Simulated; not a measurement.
A structure file:

```cif
data_structure
_symmetry_space_group_name_H-M 'P 1'
_symmetry_Int_Tables_number 1
_cell_length_a 4.2250
_cell_length_b 4.2250
_cell_length_c 5.9621
_cell_angle_alpha 90.000
_cell_angle_beta 90.000
_cell_angle_gamma 90.000
_cell_volume 106.43
loop_
_atom_site_label
_atom_site_type_symbol
_atom_site_fract_x
_atom_site_fract_y
_atom_site_fract_z
_atom_site_occupancy
In1 In 0.50000 0.50000 0.50000 1
Ga1 Ga 0.00000 0.00000 0.00000 1
As1 As 0.00000 0.50000 0.76848 1
As2 As 0.50000 0.00000 0.23153 1
```

Say what kind of structure these coordinates give.

Answer. The formula is InGaAs2. The space group is P-4m2 (No. 115); the lattice is primitive tetragonal. The cell has 4 atoms, namely 1 In, 1 Ga, 2 As. The polyhedra are GaAs4 tetrahedra; they share corners. Each In atom has four As in a tetrahedral arrangement at 2.65 Å around it. Each Ga atom is coordinated by four As in a tetrahedral arrangement at 2.52 Å. Each As atom has two In and two Ga in a tetrahedral arrangement (2.65 Å to In, 2.52 Å to Ga) around it. The bonds build a three-dimensional framework.

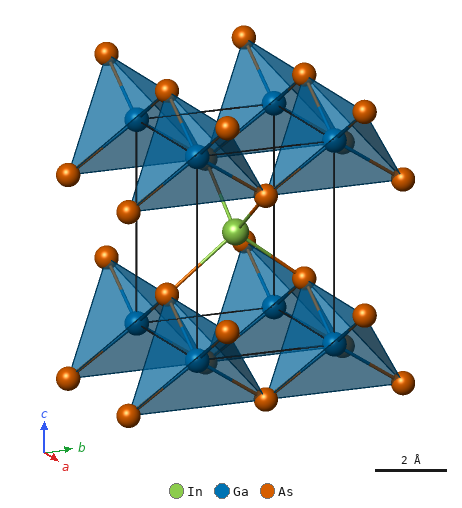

The image is a polyhedral drawing of a crystal, viewed slightly off an axis. The conventional unit cell is drawn as a box. A few atoms beyond the faces are included. Colours: indium green, gallium blue, arsenic orange.

The starting point was a structure listed in the Materials Project. Earlier steps of the study may have refined or changed the cell and positions. An electronic-structure calculation with the program was run on it.

Time and hardware: a run of the r2SCAN single point behind this (4 atoms in its input) took 7.6 s of wall time on 2 threads of Arm Neoverse V2, with a peak memory of 0.54 GiB. The command was `dft run input.yaml --threads 2 --pin off --max-ram 5120MiB --backend cpu --events-out ev --progress --plain --runs-dir out`. The host was shared, and the program was a development build.
